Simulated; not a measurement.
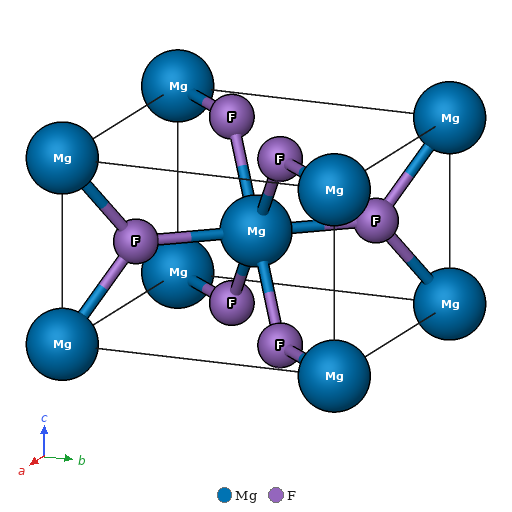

System: MgF₂, space group Pnnm (No. 58). The picture shows the conventional cell.

The cell holds 6 atoms.

How it was computed, with an electronic-structure code: volume and cell lengths of one structure relaxed by several density functionals; plane waves with PAW datasets, Γ-centred k mesh. All runs: no spin polarisation.

- occupations: Gaussian
- smearing width: 0.02 eV

The space group named is that of the starting cell.

What does the calculation give for the volume by functional? The cases: PBE; PBE+D3(BJ); PBEsol.

PBEsol gives 10.985 Å³/atom, PBE+D3(BJ) 11.127 Å³/atom and PBE 11.378 Å³/atom. The gap on the k mesh, in eV, is 6.834 for PBE, 6.979 for PBE+D3(BJ) and 6.890 for PBEsol.

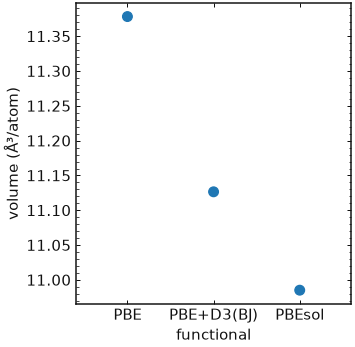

Timing: 3 of the runs behind this (inputs of 6 atoms) took 56 to 66 s of wall time each, on one thread (processor not recorded). The program was a development build.
